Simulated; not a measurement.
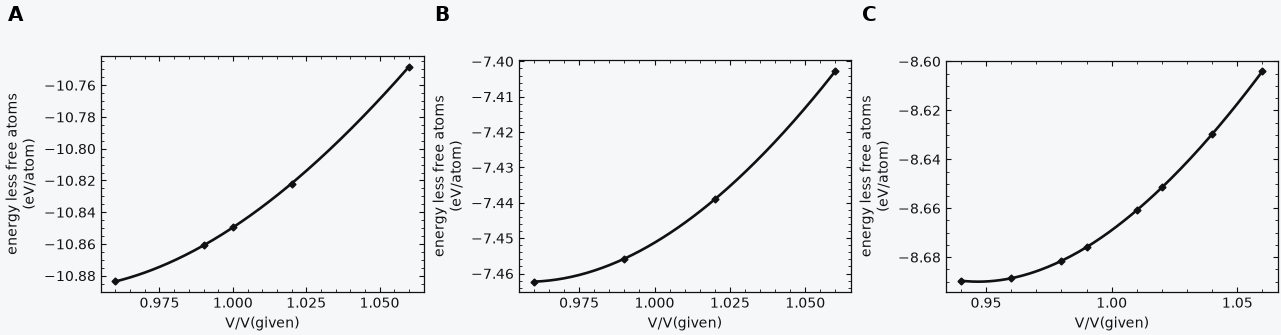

Each panel shows the energy less free atoms against V/V(given) for one of these solids: BaTiO₃, Pm-3m (No. 221), 12.9 Å³/atom; Nb, Fm-3m (No. 225), 18.9 Å³/atom; Ti, Fm-3m (No. 225), 16.7 Å³/atom.

Calculation: periodic Kohn-Sham DFT of a crystal at fixed atoms, scaled to the stated factor times the given cell; pressure positive in compression, energy less spherical unpolarised free atoms. Level: LDA.

Question: Which panel belongs to which solid?

Answer: A is Nb (energy less free atoms from −10.8836 eV/atom to −10.7484 eV/atom); B is Ti (energy less free atoms from −7.4623 eV/atom to −7.4027 eV/atom); C is BaTiO₃ (energy less free atoms from −8.6896 eV/atom to −8.6040 eV/atom).

For BaTiO₃, limits of the calculation: no spin-orbit coupling on heavy atoms.

For Nb, limits of the calculation: the volumes run don't bracket the minimum of the energy, so any equilibrium value is extrapolated.

For Ti, limits of the calculation: the volumes run don't bracket the minimum of the energy, so any equilibrium value is extrapolated.

Run times: 17 timed runs behind this needed 3.8 to 17 s of wall time each (median 5.4 s), on 1 to 2 threads of Intel Xeon 6975P-C (Granite Rapids). The hosts were shared, so the times are rough. The program was a development build.
